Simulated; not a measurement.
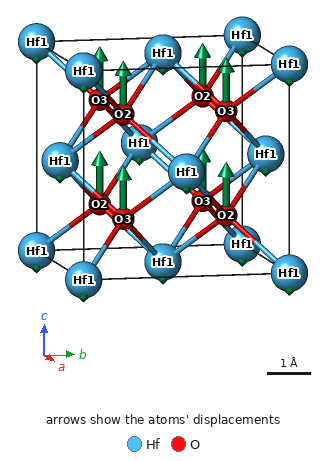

The lowest optical mode of solid HfO2 relaxed at 12 GPa, space group Fm-3m (No. 225), at the zone centre. The green arrows give the relative displacements of the atoms. The picture is a ball-and-stick view of the conventional cell (4 times the calculation's cell), seen slightly off an axis. Lengths and directions refer to the drawn axes.

Computed with DFT PBEsol, scalar-relativistic, plane waves, PAW. (plane-wave cutoff 420 eV; k-point mesh 8 × 8 × 8; occupations fixed; target pressure 12 GPa; no spin polarisation)

Frequencies are those without the non-analytic (LO–TO) term.

### Is this crystal at a minimum with respect to the drawn distortion?

Yes: this softest mode has a real frequency, and so have all others here. That speaks for this wave vector alone: the rest of the zone isn't judged here. This is the T₁u mode (triply degenerate; one member of the set is drawn) at 278 cm⁻¹, the lowest optical level, infrared-active by symmetry. The O sublattice moves against the Hf sublattice, along c; the kinetic energy is shared as O 85 %, Hf 15 %. Its infrared intensity is 79 (D/Å)²/amu for the set. The value is the transverse one; the longitudinal partner lies at 647 cm⁻¹.

The PBEsol phonon run behind this took 42 s of wall time on one thread of Intel Xeon Platinum 8259CL (Skylake/Cascade Lake), with a peak memory of 0.64 GiB. Command: `dft run input.yaml --threads 1 --pin off --max-ram 3072MiB --backend cpu --events-out ev --progress --plain --runs-dir out`. The host was shared, so the time is rough. The program was a development build.
